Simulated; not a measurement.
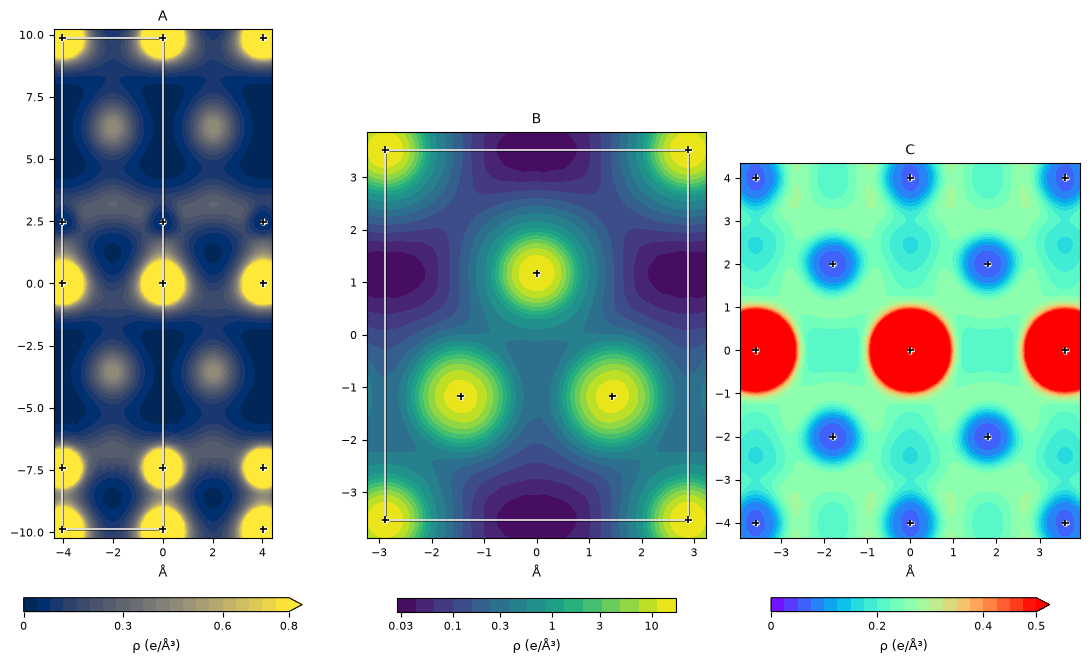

The valence charge density (pseudo) of 3 systems, each on a plane through atoms (crosses mark nuclei in the plane).

Level of theory: Kohn-Sham DFT of a periodic cell, PBEsol, built-in PAW.

System 1: TeRh, the (110) plane of the conventional cell. Space group P6₃/mmc; computed pressure about −7 GPa in this cell.

```
Te Rh
1.0
     4.06826    0.00000    0.00000
    -2.03413    3.52321    0.00000
     0.00000    0.00000    5.77101
Te Rh
2 2
Direct
  0.66667 0.33333 0.75000
  0.33333 0.66667 0.25000
  0.00000 0.00000 0.50000
  0.00000 0.00000 0.00000
```

System 2: AlGaAs2, the (100) plane of the conventional cell. Space group R3m; a cell that goes back to a database of computed crystals (as listed there, or changed since), not necessarily the ambient phase.

```xyz
12
Lattice="4.0379 0.0000 0.0000 -2.0189 3.4969 0.0000 0.0000 0.0000 19.7677" Properties=species:S:1:pos:R:3 pbc="T T T"
As    0.0000    2.3313    0.8184
As    0.0000    0.0000    7.4075
As    2.0190    1.1656   13.9967
As    2.0190    1.1656    4.1214
As    0.0000    2.3313   10.7105
As    0.0000    0.0000   17.2999
Ga    0.0000    2.3313    3.2921
Ga    0.0000    0.0000    9.8813
Ga    2.0190    1.1656   16.4704
Al    0.0000    0.0000    0.0047
Al    2.0190    1.1656    6.5939
Al    0.0000    2.3313   13.1833
```

System 3: TiAl3, the (100) plane of the conventional cell. Space group I4/mmm; a cell that goes back to a database of computed crystals (as listed there, or changed since), not necessarily the ambient phase; computed pressure about 30 GPa in this cell.

```
Ti Al
1.0
     3.59184    0.00000    0.00000
     0.00000    3.59184    0.00000
     0.00000    0.00000    8.01546
Ti Al
2 6
Direct
  0.00000 0.00000 0.00000
  0.50000 0.50000 0.50000
  0.50000 0.00000 0.25000
  0.00000 0.50000 0.75000
  0.00000 0.50000 0.25000
  0.50000 0.00000 0.75000
  0.00000 0.00000 0.50000
  0.50000 0.50000 0.00000
```

Q: Match each panel to its system.

A: Panel A is system 2, AlGaAs2: the plane holds As, Ga and Al. Al–As (2.47 Å): ρ at the midpoint is about 0.47 e/Å³. Panel B is system 1, TeRh: the plane holds Te and Rh. Te–Rh (2.76 Å): ρ at the midpoint is about 0.38 e/Å³. Panel C is system 3, TiAl3: the plane holds Ti and Al. Ti–Al (2.69 Å): ρ at the midpoint is about 0.26 e/Å³.

Wall times with 4 atoms in the input: PBEsol single point (2 runs), 3.6 to 19 s each on one thread of Intel Xeon at 2.3 GHz; PBEsol cell relaxation, 20 s on 2 threads of Arm Neoverse V2. Launch command of the longest: `dft run input.yaml --threads 2 --pin off --max-ram 5632MiB --backend cpu --events-out ev --progress --plain --runs-dir out`. Each time covers all that its run computed. The hosts were shared, so the times are rough. The program was a development build.
